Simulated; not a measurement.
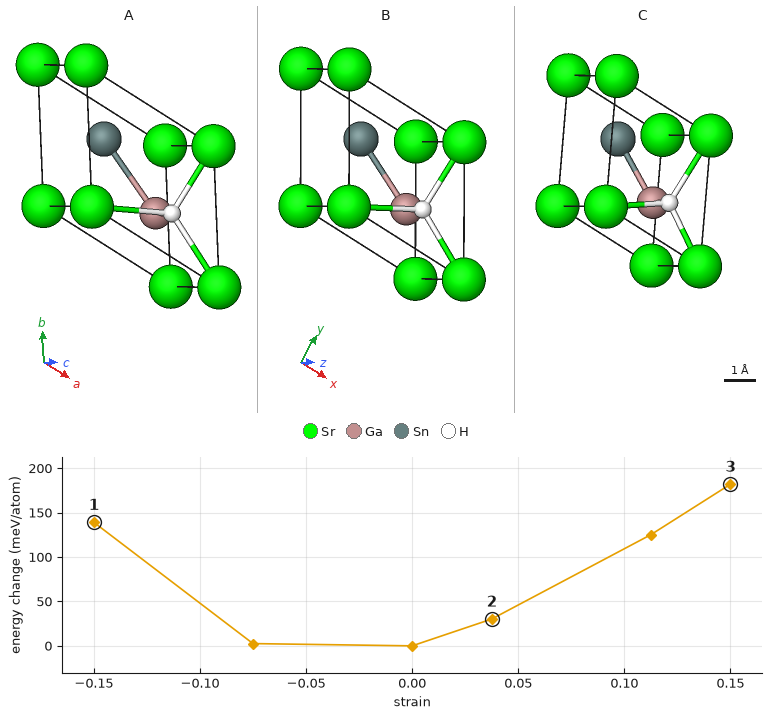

A scan of a crystal of SrGaSnH (P3m1): the cell is strained along x alone, with the atoms kept at their fractional coordinates. x, y and z are the Cartesian axes of the input. The frames are shuffled; the numbered points of the plot belong to them. The picture is a ball-and-stick view of the cell of the calculation, seen along the c axis, with a slight tilt.

Computed with DFT LDA, scalar-relativistic, plane waves, PAW. (plane-wave cutoff 420 eV; k-point mesh 12 × 12 × 8; occupations gaussian; smearing width 0.03 eV; no spin polarisation). Energies (free energies at the smearing named) are counted from the cell as listed in its source, which wasn't relaxed.

### Match the frames to the points.

Point 1 is frame C (the strain −0.15, 139.1 meV/atom); 2 is frame B (the strain 0.0375, 30.2 meV/atom); 3 is frame A (the strain 0.15, 182.1 meV/atom). The lowest computed point lies at the strain 0.00 (0.0 meV/atom). At the ends of the scan the energy is 139.1 meV/atom (−0.15) and 182.1 meV/atom (0.15). The unrelaxed reference is under a pressure of −3.9 GPa, which tilts the curve. The distortion takes the space group from P3m1 to Cm. At the strain −0.15 the cell of the drawing goes a 4.483 → 3.810 Å, b 4.483 → 4.325 Å, γ 120.0° → 116.1°. The band gap on the mesh, 0.25 eV in the reference, closes at −0.15, −0.075, 0.1125, 0.15.

Timing: 6 of the runs behind this (LDA single point; inputs of 4 atoms) needed 43 to 92 s of wall time each (median 78 s), on one thread of Arm Neoverse V1. Launch command: `dft run input.yaml --threads 1 --pin off --max-ram 2560MiB --backend cpu --events-out ev --progress --plain --runs-dir out`. The hosts were shared, and the program was a development build.
